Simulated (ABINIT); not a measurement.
Geometry relaxation, with input and output: Hf (part 2 of 2)

Hf (1 atom in the cell); Kohn-Sham DFT of a periodic cell, LDA, PseudoDojo NC SR LDA v0.4.1 standard, no spin polarisation (ABINIT 10.8.3); cutoff 789.13 eV, 8×8×8 k-mesh, fermi-dirac of 0.05 eV. The structure derives from an entry of the Crystallography Open Database.

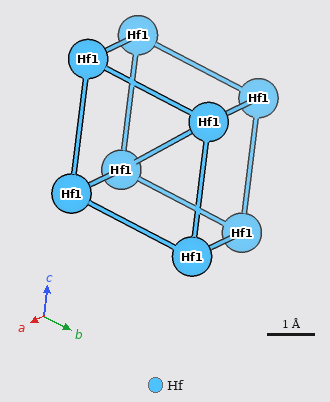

**Figure 1.** The geometry at step 2 of the log (ball-and-stick view of the cell of the calculation, seen slightly off an axis; atoms are numbered from 1 in the order of the input).

### The program's output, continued
```
--- !ResultsGS
iteration_state: {dtset: 1, itime: 3, icycle: 1, }
comment   : Summary of ground state results
lattice_vectors:
- [ -3.2288056,   3.2288056,   3.2288056, ]
- [  3.2288056,  -3.2288056,   3.2288056, ]
- [  3.2288056,   3.2288056,  -3.2288056, ]
lattice_lengths: [   5.59246,    5.59246,    5.59246, ]
lattice_angles: [109.471, 109.471, 109.471, ] # degrees, (23, 13, 12)
lattice_volume:   1.3464359E+02
convergence: {deltae:  1.776E-13, res2:  3.592E-15, residm:  7.931E-12, diffor: null, }
etotal    :  -5.64420720E+01
entropy   :   0.00000000E+00
fermie    :   4.20439474E-01
cartesian_stress_tensor: # hartree/bohr^3
- [ -6.04805984E-05,   0.00000000E+00,   0.00000000E+00, ]
- [  0.00000000E+00,  -6.04805984E-05,   0.00000000E+00, ]
- [  0.00000000E+00,   0.00000000E+00,  -6.04805984E-05, ]
pressure_GPa:   1.7794E+00
xred      :
- [  0.0000E+00,   0.0000E+00,   0.0000E+00, Hf]
cartesian_forces: # hartree/bohr
- [ -0.00000000E+00,  -0.00000000E+00,  -0.00000000E+00, ]
force_length_stats: {min:   0.00000000E+00, max:   0.00000000E+00, mean:   0.00000000E+00, }
...

 Integrated electronic density in atomic spheres:
 ------------------------------------------------
 Atom  Sphere_radius  Integrated_density
    1        2.00000          8.48932767

---OUTPUT-----------------------------------------------------------------------

 Cartesian coordinates (xcart) [bohr]
  0.00000000000000E+00  0.00000000000000E+00  0.00000000000000E+00
 Reduced coordinates (xred)
  0.00000000000000E+00  0.00000000000000E+00  0.00000000000000E+00
 Cartesian forces (fcart) [Ha/bohr]; max,rms= 0.00000E+00 0.00000E+00 (free atoms)
 -0.00000000000000E+00 -0.00000000000000E+00 -0.00000000000000E+00
 Gradient of E wrt nuclear positions in reduced coordinates (gred)
 -0.00000000000000E+00 -0.00000000000000E+00 -0.00000000000000E+00
 Scale of Primitive Cell (acell) [bohr]
  5.59245527168045E+00  5.59245527168045E+00  5.59245527168045E+00
 Real space primitive translations (rprimd) [bohr]
 -3.22880555653565E+00  3.22880555653565E+00  3.22880555653565E+00
  3.22880555653565E+00 -3.22880555653565E+00  3.22880555653565E+00
  3.22880555653565E+00  3.22880555653565E+00 -3.22880555653565E+00
 Unitary Cell Volume (ucvol) [Bohr^3]=  1.34643585181259E+02
 Angles (23,13,12)= [degrees]
  1.09471220634491E+02  1.09471220634491E+02  1.09471220634491E+02
 Lengths [Bohr]
  5.59245527168045E+00  5.59245527168045E+00  5.59245527168045E+00
 Stress tensor in cartesian coordinates (strten) [Ha/bohr^3]
 -6.04805983638566E-05  0.00000000000000E+00  0.00000000000000E+00
  0.00000000000000E+00 -6.04805983638584E-05  0.00000000000000E+00
  0.00000000000000E+00  0.00000000000000E+00 -6.04805983638584E-05
 Total energy (etotal) [Ha]= -5.64420720177931E+01

 Difference of energy with previous step (new-old):
           Absolute (Ha)=-2.95950E-03
           Relative     =-5.24356E-05

--- Iteration: ( 4/50) Internal Cycle: (1/1)
--------------------------------------------------------------------------------

---SELF-CONSISTENT-FIELD CONVERGENCE--------------------------------------------

--- !BeginCycle
iteration_state: {dtset: 1, itime: 4, icycle: 1, }
solver: {iscf: 7, nstep: 80, nline: 4, wfoptalg: 0, }
tolerances: {tolvrs: 1.00E-12, }
...

     iter   Etot(hartree)      deltaE(h)  residm     vres2
 ETOT  1  -56.441666961299    -5.644E+01 8.807E-07 3.270E+00
 ETOT  2  -56.442123238241    -4.563E-04 7.199E-07 3.792E-02
 ETOT  3  -56.442130419885    -7.182E-06 6.185E-07 6.282E-04
 ETOT  4  -56.442130505648    -8.576E-08 1.518E-08 1.925E-06
 ETOT  5  -56.442130505907    -2.587E-10 6.318E-10 1.019E-08
 ETOT  6  -56.442130505909    -1.933E-12 6.328E-11 1.652E-11
 ETOT  7  -56.442130505909     4.334E-13 7.175E-12 3.164E-14

 At SCF step    7       vres2   =  3.16E-14 < tolvrs=  1.00E-12 =>converged.

 Cartesian components of stress tensor (hartree/bohr^3)
  sigma(1 1)=  6.44857976E-06  sigma(3 2)=  0.00000000E+00
  sigma(2 2)=  6.44857976E-06  sigma(3 1)=  0.00000000E+00
  sigma(3 3)=  6.44857976E-06  sigma(2 1)=  0.00000000E+00

--- !ResultsGS
iteration_state: {dtset: 1, itime: 4, icycle: 1, }
comment   : Summary of ground state results
lattice_vectors:
- [ -3.2462984,   3.2462984,   3.2462984, ]
- [  3.2462984,  -3.2462984,   3.2462984, ]
- [  3.2462984,   3.2462984,  -3.2462984, ]
lattice_lengths: [   5.62275,    5.62275,    5.62275, ]
lattice_angles: [109.471, 109.471, 109.471, ] # degrees, (23, 13, 12)
lattice_volume:   1.3684386E+02
convergence: {deltae:  4.334E-13, res2:  3.164E-14, residm:  7.175E-12, diffor: null, }
etotal    :  -5.64421305E+01
entropy   :   0.00000000E+00
fermie    :   4.12226987E-01
cartesian_stress_tensor: # hartree/bohr^3
- [  6.44857976E-06,   0.00000000E+00,   0.00000000E+00, ]
- [  0.00000000E+00,   6.44857976E-06,   0.00000000E+00, ]
- [  0.00000000E+00,   0.00000000E+00,   6.44857976E-06, ]
pressure_GPa:  -1.8972E-01
xred      :
- [  0.0000E+00,   0.0000E+00,   0.0000E+00, Hf]
cartesian_forces: # hartree/bohr
- [ -0.00000000E+00,  -0.00000000E+00,  -0.00000000E+00, ]
force_length_stats: {min:   0.00000000E+00, max:   0.00000000E+00, mean:   0.00000000E+00, }
...

 Integrated electronic density in atomic spheres:
 ------------------------------------------------
 Atom  Sphere_radius  Integrated_density
    1        2.00000          8.48477066

---OUTPUT-----------------------------------------------------------------------

 Cartesian coordinates (xcart) [bohr]
  0.00000000000000E+00  0.00000000000000E+00  0.00000000000000E+00
 Reduced coordinates (xred)
  0.00000000000000E+00  0.00000000000000E+00  0.00000000000000E+00
 Cartesian forces (fcart) [Ha/bohr]; max,rms= 0.00000E+00 0.00000E+00 (free atoms)
 -0.00000000000000E+00 -0.00000000000000E+00 -0.00000000000000E+00
 Gradient of E wrt nuclear positions in reduced coordinates (gred)
 -0.00000000000000E+00 -0.00000000000000E+00 -0.00000000000000E+00
 Scale of Primitive Cell (acell) [bohr]
  5.62275381657140E+00  5.62275381657140E+00  5.62275381657140E+00
 Real space primitive translations (rprimd) [bohr]
 -3.24629842958449E+00  3.24629842958449E+00  3.24629842958449E+00
  3.24629842958449E+00 -3.24629842958449E+00  3.24629842958449E+00
  3.24629842958449E+00  3.24629842958449E+00 -3.24629842958449E+00
 Unitary Cell Volume (ucvol) [Bohr^3]=  1.36843860110282E+02
 Angles (23,13,12)= [degrees]
  1.09471220634491E+02  1.09471220634491E+02  1.09471220634491E+02
 Lengths [Bohr]
  5.62275381657140E+00  5.62275381657140E+00  5.62275381657140E+00
 Stress tensor in cartesian coordinates (strten) [Ha/bohr^3]
  6.44857975685802E-06  0.00000000000000E+00  0.00000000000000E+00
  0.00000000000000E+00  6.44857975686322E-06  0.00000000000000E+00
  0.00000000000000E+00  0.00000000000000E+00  6.44857975686496E-06
 Total energy (etotal) [Ha]= -5.64421305059087E+01

 Difference of energy with previous step (new-old):
           Absolute (Ha)=-5.84881E-05
           Relative     =-1.03625E-06

--- Iteration: ( 5/50) Internal Cycle: (1/1)
--------------------------------------------------------------------------------

---SELF-CONSISTENT-FIELD CONVERGENCE--------------------------------------------

--- !BeginCycle
iteration_state: {dtset: 1, itime: 5, icycle: 1, }
solver: {iscf: 7, nstep: 80, nline: 4, wfoptalg: 0, }
tolerances: {tolvrs: 1.00E-12, }
...

     iter   Etot(hartree)      deltaE(h)  residm     vres2
 ETOT  1  -56.442126797564    -5.644E+01 2.878E-07 3.110E-02
 ETOT  2  -56.442131144388    -4.347E-06 6.534E-09 3.707E-04
 ETOT  3  -56.442131214529    -7.014E-08 6.034E-09 5.957E-06
 ETOT  4  -56.442131215339    -8.101E-10 1.437E-10 1.828E-08
 ETOT  5  -56.442131215342    -3.332E-12 4.784E-12 9.736E-11
 ETOT  6  -56.442131215341     1.137E-12 5.157E-13 1.570E-13

 At SCF step    6       vres2   =  1.57E-13 < tolvrs=  1.00E-12 =>converged.

 Cartesian components of stress tensor (hartree/bohr^3)
  sigma(1 1)=  1.05632799E-07  sigma(3 2)=  0.00000000E+00
  sigma(2 2)=  1.05632799E-07  sigma(3 1)=  0.00000000E+00
  sigma(3 3)=  1.05632799E-07  sigma(2 1)=  0.00000000E+00

--- !ResultsGS
iteration_state: {dtset: 1, itime: 5, icycle: 1, }
comment   : Summary of ground state results
lattice_vectors:
- [ -3.2445882,   3.2445882,   3.2445882, ]
- [  3.2445882,  -3.2445882,   3.2445882, ]
- [  3.2445882,   3.2445882,  -3.2445882, ]
lattice_lengths: [   5.61979,    5.61979,    5.61979, ]
lattice_angles: [109.471, 109.471, 109.471, ] # degrees, (23, 13, 12)
lattice_volume:   1.3662769E+02
convergence: {deltae:  1.137E-12, res2:  1.570E-13, residm:  5.157E-13, diffor: null, }
etotal    :  -5.64421312E+01
entropy   :   0.00000000E+00
fermie    :   4.13022207E-01
cartesian_stress_tensor: # hartree/bohr^3
- [  1.05632799E-07,   0.00000000E+00,   0.00000000E+00, ]
- [  0.00000000E+00,   1.05632799E-07,   0.00000000E+00, ]
- [  0.00000000E+00,   0.00000000E+00,   1.05632799E-07, ]
pressure_GPa:  -3.1078E-03
xred      :
- [  0.0000E+00,   0.0000E+00,   0.0000E+00, Hf]
cartesian_forces: # hartree/bohr
- [ -0.00000000E+00,  -0.00000000E+00,  -0.00000000E+00, ]
force_length_stats: {min:   0.00000000E+00, max:   0.00000000E+00, mean:   0.00000000E+00, }
...

 Integrated electronic density in atomic spheres:
 ------------------------------------------------
 Atom  Sphere_radius  Integrated_density
    1        2.00000          8.48246046

---OUTPUT-----------------------------------------------------------------------

 Cartesian coordinates (xcart) [bohr]
  0.00000000000000E+00  0.00000000000000E+00  0.00000000000000E+00
 Reduced coordinates (xred)
  0.00000000000000E+00  0.00000000000000E+00  0.00000000000000E+00
 Cartesian forces (fcart) [Ha/bohr]; max,rms= 0.00000E+00 0.00000E+00 (free atoms)
 -0.00000000000000E+00 -0.00000000000000E+00 -0.00000000000000E+00
 Gradient of E wrt nuclear positions in reduced coordinates (gred)
 -0.00000000000000E+00 -0.00000000000000E+00 -0.00000000000000E+00
 Scale of Primitive Cell (acell) [bohr]
  5.61979153218159E+00  5.61979153218159E+00  5.61979153218159E+00
 Real space primitive translations (rprimd) [bohr]
 -3.24458815389462E+00  3.24458815389462E+00  3.24458815389462E+00
  3.24458815389462E+00 -3.24458815389462E+00  3.24458815389462E+00
  3.24458815389462E+00  3.24458815389462E+00 -3.24458815389462E+00
 Unitary Cell Volume (ucvol) [Bohr^3]=  1.36627690107185E+02
 Angles (23,13,12)= [degrees]
  1.09471220634491E+02  1.09471220634491E+02  1.09471220634491E+02
 Lengths [Bohr]
  5.61979153218159E+00  5.61979153218159E+00  5.61979153218159E+00
 Stress tensor in cartesian coordinates (strten) [Ha/bohr^3]
  1.05632799099822E-07  0.00000000000000E+00  0.00000000000000E+00
  0.00000000000000E+00  1.05632799096353E-07  0.00000000000000E+00
  0.00000000000000E+00  0.00000000000000E+00  1.05632799092883E-07
 Total energy (etotal) [Ha]= -5.64421312153412E+01

 Difference of energy with previous step (new-old):
           Absolute (Ha)=-7.09433E-07
           Relative     =-1.25692E-08

 At Broyd/MD step   5, gradients are converged :
  max grad (force/stress) = 1.0563E-05 < tolmxf= 2.0000E-05 ha/bohr (free atoms)

================================================================================

 ----iterations are completed or convergence reached----

 Mean square residual over all n,k,spin=   40.610E-16; max=  51.568E-14
 reduced coordinates (array xred) for    1 atoms
       0.000000000000      0.000000000000      0.000000000000
 rms dE/dt=  0.0000E+00; max dE/dt=  0.0000E+00; dE/dt below (all hartree)
    1       0.000000000000      0.000000000000      0.000000000000

 cartesian coordinates (angstrom) at end:
    1      0.00000000000000     0.00000000000000     0.00000000000000

 cartesian forces (hartree/bohr) at end:
    1     -0.00000000000000    -0.00000000000000    -0.00000000000000
 frms,max,avg= 0.0000000E+00 0.0000000E+00   0.000E+00  0.000E+00  0.000E+00 h/b

 cartesian forces (eV/Angstrom) at end:
    1     -0.00000000000000    -0.00000000000000    -0.00000000000000
 frms,max,avg= 0.0000000E+00 0.0000000E+00   0.000E+00  0.000E+00  0.000E+00 e/A
 length scales=  5.619791532182  5.619791532182  5.619791532182 bohr
              =  2.973865606839  2.973865606839  2.973865606839 angstroms
 Fermi (or HOMO) energy (hartree) =   0.41302   Average Vxc (hartree)=  -0.46018
 Eigenvalues (hartree) for nkpt=  29  k points:
 kpt#   1, nband= 10, wtk=  0.00195, kpt=  0.0000  0.0000  0.0000 (reduced coord)
  -1.83781   -0.66698   -0.66698   -0.66698    0.14428    0.46922    0.46922    0.46922
   0.58310    0.58310
      occupation numbers for kpt#   1
   2.00000    2.00000    2.00000    2.00000    2.00000    0.00000    0.00000    0.00000
   0.00000    0.00000
 prteigrs : prtvol=0 or 1, do not print more k-points.

--- !EnergyTerms
iteration_state     : {dtset: 1, itime: 5, icycle: 1, }
comment             : Components of total free energy in Hartree
kinetic             :  1.46216746696623E+01
hartree             :  6.59817200800234E+00
xc                  : -1.41750070886400E+01
Ewald energy        : -4.03787469990764E+01
psp_core            :  1.92684798317896E+00
local_psp           : -2.75723258176526E+01
non_local_psp       :  2.53783114418326E+00
internal            : -5.64415541003421E+01
'-kT*entropy'       : -5.77114999170497E-04
total_energy        : -5.64421312153412E+01
total_energy_eV     : -1.53586863304699E+03
band_energy         : -6.41064086947567E+00
...

 Cartesian components of stress tensor (hartree/bohr^3)
  sigma(1 1)=  1.05632799E-07  sigma(3 2)=  0.00000000E+00
  sigma(2 2)=  1.05632799E-07  sigma(3 1)=  0.00000000E+00
  sigma(3 3)=  1.05632799E-07  sigma(2 1)=  0.00000000E+00

-Cartesian components of stress tensor (GPa)         [Pressure= -3.1078E-03 GPa]
- sigma(1 1)=  3.10782425E-03  sigma(3 2)=  0.00000000E+00
- sigma(2 2)=  3.10782425E-03  sigma(3 1)=  0.00000000E+00
- sigma(3 3)=  3.10782425E-03  sigma(2 1)=  0.00000000E+00

== END DATASET(S) ==============================================================
================================================================================

 -outvars: echo values of variables after computation  --------
            acell      5.6197915322E+00  5.6197915322E+00  5.6197915322E+00 Bohr
           etotal     -5.6442131215E+01
            fcart     -0.0000000000E+00 -0.0000000000E+00 -0.0000000000E+00
            rprim     -5.7735026919E-01  5.7735026919E-01  5.7735026919E-01
                       5.7735026919E-01 -5.7735026919E-01  5.7735026919E-01
                       5.7735026919E-01  5.7735026919E-01 -5.7735026919E-01
           strten      1.0563279910E-07  1.0563279910E-07  1.0563279909E-07
                       0.0000000000E+00  0.0000000000E+00  0.0000000000E+00
 Calculation completed.
```

### Trajectory as extended XYZ (Å, eV, eV/Å), 5 frames, from step=0 to step=4
```
1
Lattice="-1.8050 1.8050 1.8050 1.8050 -1.8050 1.8050 1.8050 1.8050 -1.8050" Properties=species:S:1:pos:R:3:forces:R:3 step=0 energy=-1535.71287
Hf    0.0000    0.0000    0.0000    0.0000   0.0000   0.0000
1
Lattice="-1.7798 1.7798 1.7798 1.7798 -1.7798 1.7798 1.7798 1.7798 -1.7798" Properties=species:S:1:pos:R:3:forces:R:3 step=1 energy=-1535.78649
Hf    0.0000    0.0000    0.0000    0.0000   0.0000   0.0000
1
Lattice="-1.7086 1.7086 1.7086 1.7086 -1.7086 1.7086 1.7086 1.7086 -1.7086" Properties=species:S:1:pos:R:3:forces:R:3 step=2 energy=-1535.86702
Hf    0.0000    0.0000    0.0000    0.0000   0.0000   0.0000
1
Lattice="-1.7179 1.7179 1.7179 1.7179 -1.7179 1.7179 1.7179 1.7179 -1.7179" Properties=species:S:1:pos:R:3:forces:R:3 step=3 energy=-1535.86861
Hf    0.0000    0.0000    0.0000    0.0000   0.0000   0.0000
1
Lattice="-1.7170 1.7170 1.7170 1.7170 -1.7170 1.7170 1.7170 1.7170 -1.7170" Properties=species:S:1:pos:R:3:forces:R:3 step=4 energy=-1535.86863
Hf    0.0000    0.0000    0.0000    0.0000   0.0000   0.0000
```

This output came from the following input.

### The input
```
# Pseudopotentials
pp_dirpath "./"
pseudos "Hf.upf"

# Structure
acell 3.1263517077 3.1263517077 3.1263517077 Angstrom
rprim
    -0.5773502692     0.5773502692     0.5773502692
     0.5773502692    -0.5773502692     0.5773502692
     0.5773502692     0.5773502692    -0.5773502692
ntypat 1
znucl 72
natom 1
typat 1
chkprim 0
chksymtnons 0
tolsym 1.0e-6
xred
            0.0            0.0            0.0

# Plane-wave basis
ecut 29.0
ecutsm 0.5

# k points
kptopt 1
ngkpt 8 8 8
nshiftk 1
shiftk 0.0 0.0 0.0

# Exchange and correlation
ixc 7

# Bands and occupations
nband 10
occopt 3
tsmear 0.05 eV

# SCF cycle
nstep 80
tolvrs 1.0e-12

# Output
iomode 3
prteig 0
prtebands 0
prtwf 0
prtden 0

# Relaxation
ionmov 2
optcell 2
ntime 50
tolmxf 2.0e-5
dilatmx 1.08
```

Command:
```bash
abinit run.abi > log 2>&1
```

### Summary

| quantity | value |
| --- | --- |
| outcome | converged |
| space group (tolerance 0.01 Å) | Im-3m (229) |
| electrons treated | 12 |
| free energy | −1535.8686 eV |
| Fermi energy | 11.239 eV |
| gap on the k-point mesh | none (metallic) |
| pressure | 0.00 GPa |
| final volume | 20.25 Å³ |
| largest force (length of the vector) at the end | under 0.001 eV/Å |
| final cell | a = 2.974 Å, b = 2.974 Å, c = 2.974 Å, α = 109.47°, β = 109.47°, γ = 109.47° |
| hardware | 1 thread of Arm Neoverse V1, 24 GiB of memory available, shared host |

### Remarks

Spin–orbit coupling is left out, which matters for Hf.
